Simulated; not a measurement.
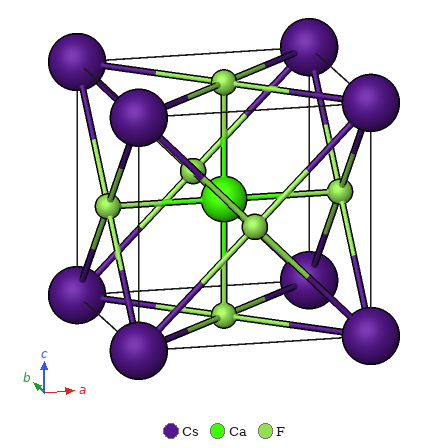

System: CsCaF₃, space group Pm-3m (No. 221). The picture shows the cell.

Input of the run:
```
crystal:
  lattice:
    - [4.52053103, 0.0, 0.0]
    - [0.0, 4.52053103, 0.0]
    - [0.0, 0.0, 4.52053103]
  atoms:
    - { symbol: Cs, position: [0.0, 0.0, 0.0] }
    - { symbol: Ca, position: [0.5, 0.5, 0.5] }
    - { symbol: F, position: [0.5, 0.5, 0.0] }
    - { symbol: F, position: [0.5, 0.0, 0.5] }
    - { symbol: F, position: [0.0, 0.5, 0.5] }
hamiltonian:
  xc: pbe
  pseudopotentials: { kind: paw }
kpoints:
  mp_grid: { grid: [6, 6, 6] }
scf:
  occupations: { method: fixed }
output:
  eigenvalues: true
dielectric:
  method: response
```

Launched with:
```bash
dft run input.yaml --threads 2 --pin off --max-ram 5632MiB --backend cpu --events-out ev --progress --plain --runs-dir out
```

Computed with an electronic-structure code: Born effective charges by linear response at the zone centre, in units of the proton charge, Cartesian axes of the given cell; plane-wave DFT, no spin polarisation. Level: PBE.

```json
{"setting": "k mesh", "value": "6×6×6"}
{"setting": "occupations", "value": "fixed"}
{"setting": "potentials", "value": "built-in PAW"}
{"setting": "wave cutoff", "value": "420 eV"}
{"setting": "density cutoff", "value": "1680 eV"}
{"setting": "program settings", "value": "xc grid level 2, xc grid task field_response"}
```

Describe the result: the mean Born effective charge of each atom. The cases: Cs; Ca; F 1; F 2; F 3.

The largest in size is that of Ca, 2.43 e, and the charges add up to 0.00 e. F 1, F 2 and F 3 are equally anisotropic; for F 1: its diagonal components run from −1.60 to −1.08 e. The Born charge xx, in e, is 1.334 for Cs, 2.428 for Ca, −1.082 for F 1, −1.082 for F 2 and −1.598 for F 3. The Born charge zz, in e, is 1.334 for Cs, 2.428 for Ca, −1.598 for F 1, −1.082 for F 2 and −1.082 for F 3.

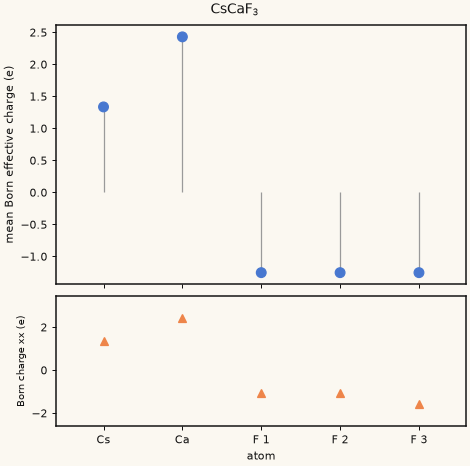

Keep in mind: spin-orbit coupling left out, heavy elements.

Timing: the run behind this (5 atoms in its input) needed 32 s (wall time) on 2 threads of Intel Xeon at 2.5 GHz (Skylake/Cascade Lake), with a peak memory of 0.65 GiB. The host was shared, and the program was a development build.
